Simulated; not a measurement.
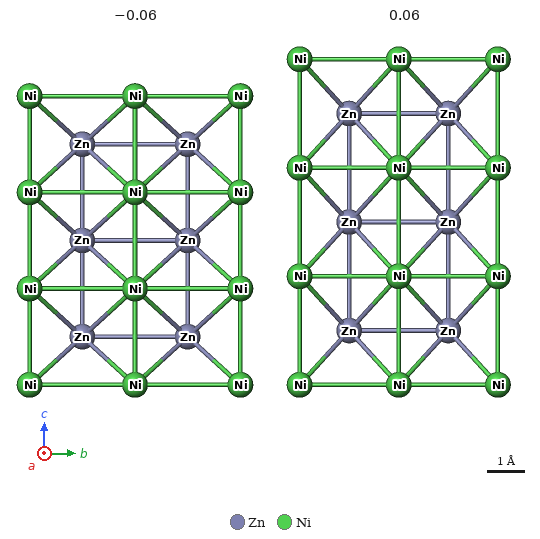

Crystalline ZnNi (set up in Pm-3m), under uniaxial strain along c (a, b relaxed, atoms fixed by symmetry), with energies (extrapolated to zero smearing) counted from the relaxed crystal, which is the row at zero. The picture shows the first and the last member. Style: ball-and-stick. Shown: the cell of the calculation, repeated 1 × 2 × 3 with one cell outlined, along the a axis.

Computed with an electronic-structure code: DFT PBEsol, scalar-relativistic, plane waves, PAW. Set-up: plane-wave cutoff 420 eV; k-point mesh 14 × 14 × 14; occupations gaussian; smearing width 0.1 eV; no spin polarisation; force threshold 0.008 eV/Å.

```tsv
strain	energy (meV/atom)	a (Å)	c (Å)
−0.06	−0.48	2.925	2.671
−0.04	−2.21	2.901	2.728
−0.02	−0.89	2.873	2.785
0.0	0.00	2.842	2.842
0.02	−1.29	2.809	2.898
0.04	?	?	?
0.06	−7.61	2.752	3.012
```

**Estimate the missing row from the others, and compare with the calculation.**

A parabola through three neighbouring rows (0.0, 0.02, 0.06) gives, with Lagrange weights, (−0.3333)(0.00) + (1.0000)(−1.29) + (0.3333)(−7.61) = −3.83 meV/atom. The calculation gives −3.83 meV/atom (a = 2.780 Å, c = 2.955 Å). The estimate is right to the digits shown. Both neighbours of the unstrained cell lie lower, so it is unstable to this strain at this level. From the first member to the last: Ni–Ni 2.671 → 3.012 Å, Zn–Zn 2.671 → 3.012 Å, Ni–Ni 2.925 → 2.752 Å.

The whole series:

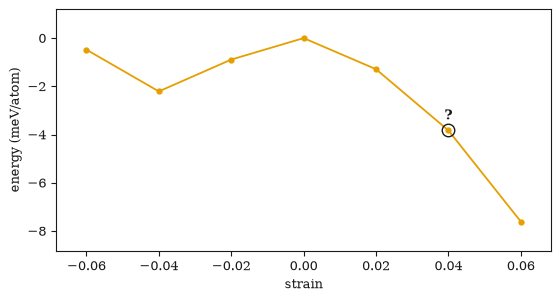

Wall time of the runs with 2 atoms in the input, where recorded: PBEsol single point, 1.4 s; PBEsol cell relaxation (6 runs), 13 to 17 s each. They ran on one thread (processor not recorded). Each time covers all that its run computed. The program was a development build.
